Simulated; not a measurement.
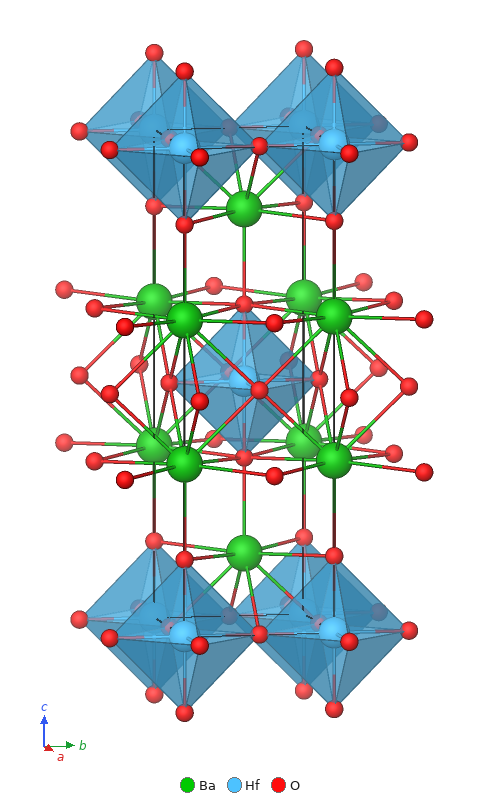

Crystal structure, polyhedral style, seen slightly off an axis. The wireframe shows the conventional unit cell. Some atoms of the next cells are drawn as well. Cell: a = 4.20 Å, b = 4.20 Å, c = 13.53 Å, α = 90.00°, β = 90.00°, γ = 90.00°.

The structure was taken from a structure listed in the Materials Project. Earlier steps of the study may have refined or changed the cell and positions. An electronic-structure calculation with the program was run on it.

Summary of the structure:

Answer. Chemical formula Ba2HfO4. Its lattice is body-centred tetragonal, its space group I4/mmm (No. 139). Prototype: K₂NiF₄ type. Counting shared atoms by their share gives 4 Ba, 2 Hf, 8 O, or 14 atoms. The polyhedra are HfO6 octahedra; they share corners. The Ba atoms are each bonded to nine O at about 2.6 to 3.0 Å. About every Hf there are six O in an octahedral arrangement at about 2.1 Å. O takes two kinds of site: 4c with four Ba and two Hf in a distorted octahedral arrangement (about 2.9 Å to Ba, 2.1 Å to Hf); 4e with five Ba and one Hf in a distorted octahedral arrangement (about 2.6 to 3.0 Å to Ba, 2.1 Å to Hf).

Computed with an electronic-structure code, DFT PBE, scalar-relativistic, plane waves, PAW. Settings: a 420 eV plane-wave basis, k-points about 0.26 Å⁻¹ apart, Gaussian smearing of 0.02 eV, no spin polarisation.

Metal or not?

Answer. An insulator at this level, with a gap of 3.48 eV, indirect.

Give the Bader charge of each element.

Answer. Ba +1.50 e; Hf +2.56 e; O -1.39 e.

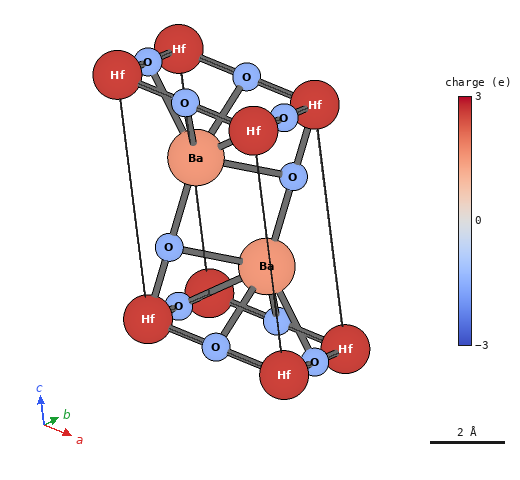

The atoms coloured by those charges. The run's cell of 7 atoms is drawn in a reduced setting, so axes and origin can differ from the first picture.

Has the structure come to rest?

Answer. Yes. The largest force is 0.01 eV/Å. The pressure is 0.0 GPa, close to zero.

Time and hardware: the PBE single point behind this (7 atoms in its input) took 99 s on one thread of Intel Xeon Platinum 8488C (Sapphire Rapids), with a peak memory of 0.88 GiB. The command was `dft run input.yaml --threads 1 --pin off --max-ram 2560MiB --backend cpu --events-out ev --progress --plain --runs-dir out`. The host was shared with other jobs. The program was a development build.
